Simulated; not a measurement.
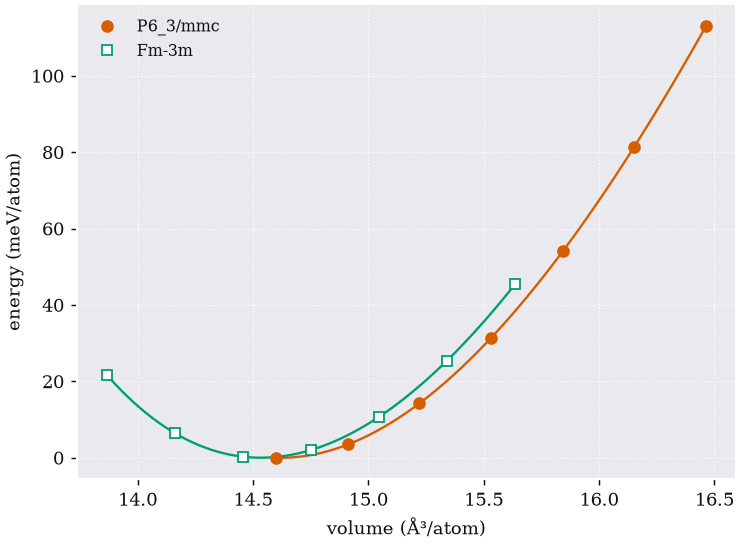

The picture above shows the energy against volume, with one curve for each structure, for Pd. Each energy curve has its own zero, so the curves don't rank the structures.

Method: plane-wave DFT, no spin polarisation; energies at scaled volumes of the given cell, shape and fractions fixed, counted from the fit's minimum, third-order Birch-Murnaghan fit. Level: PBEsol.

```
       setting        value
   occupations  Fermi–Dirac
smearing width      0.05 eV
    potentials   built-in PAW
   wave cutoff       420 eV
density cutoff      1680 eV
```

Settings that differ: P6_3/mmc: k mesh 11×11×6; Fm-3m: k mesh 12×12×12.

**Order the curves by fitted equilibrium volume, smallest first.**

Fm-3m 14.533, P6_3/mmc 14.621 Å³/atom.

Caveats: the fit and the printed pressures may not fully agree, or the minimum may lie near the end of the range (P6_3/mmc); the atomic fractions, and in a volume scan the shape, are frozen while scaling, which makes layered, chain and framework solids too stiff.

Time and hardware: of two timed runs behind this (PBEsol equation of state), the shorter needed 11 s of wall time and the longer 18 s, on one thread of Intel Xeon at 2.3 GHz. The hosts were shared, and the program was a development build.
